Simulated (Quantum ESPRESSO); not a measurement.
System: MoTe₂, space group P6_3/mmc, 6 atoms in the cell.

```xyz
6
Lattice="3.5182 0.0000 0.0000 -1.7591 3.0469 0.0000 0.0000 0.0000 13.9736" Properties=species:S:1:pos:R:3 pbc="T T T"
Te    1.7591    1.0156    5.2960
Te    0.0000    2.0312   12.2828
Te    1.7591    1.0156    1.6908
Te    0.0000    2.0312    8.6776
Mo    1.7591    1.0156   10.4802
Mo    0.0000    2.0312    3.4934
```

Computed with Quantum ESPRESSO 7.5: r2SCAN, SG15 PBE 1.2, no spin polarisation, no spin-orbit coupling, 9×9×2 k mesh, 952 eV cutoff.

What does the calculation give for the electronic structure? The path is Γ–M–K–Γ|A–L–H–A|L–M|K–H.

A semiconductor. The gap along this path is 0.87 eV and indirect, from the valence-band top at Γ to the conduction-band bottom between K and Γ; the smallest direct gap is 1.14 eV, at K. At K the top valence band lies only 0.08 eV lower. The top valence level at Γ is a single band, not degenerate (spin aside). The top valence band spans 1.1 eV and the lowest conduction band 2.1 eV. The direct gaps are 1.27 eV at H, 2.01 eV at L and 2.94 eV at Γ.

The potentials were made for another functional. Spin-orbit coupling is left out, which matters for Te and Mo. LDA, GGA and most meta-GGA functionals understate gaps.

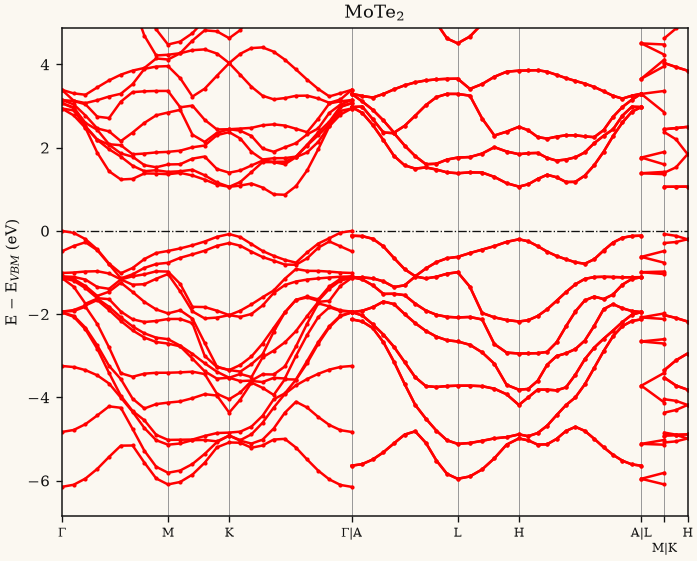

Band structure. Energies are counted from the top of the valence band.

The r2SCAN band structure behind this (6 atoms in its input) took 49 min of wall time on 2 MPI ranks of Arm Neoverse V1. The host was shared, so the time is rough.
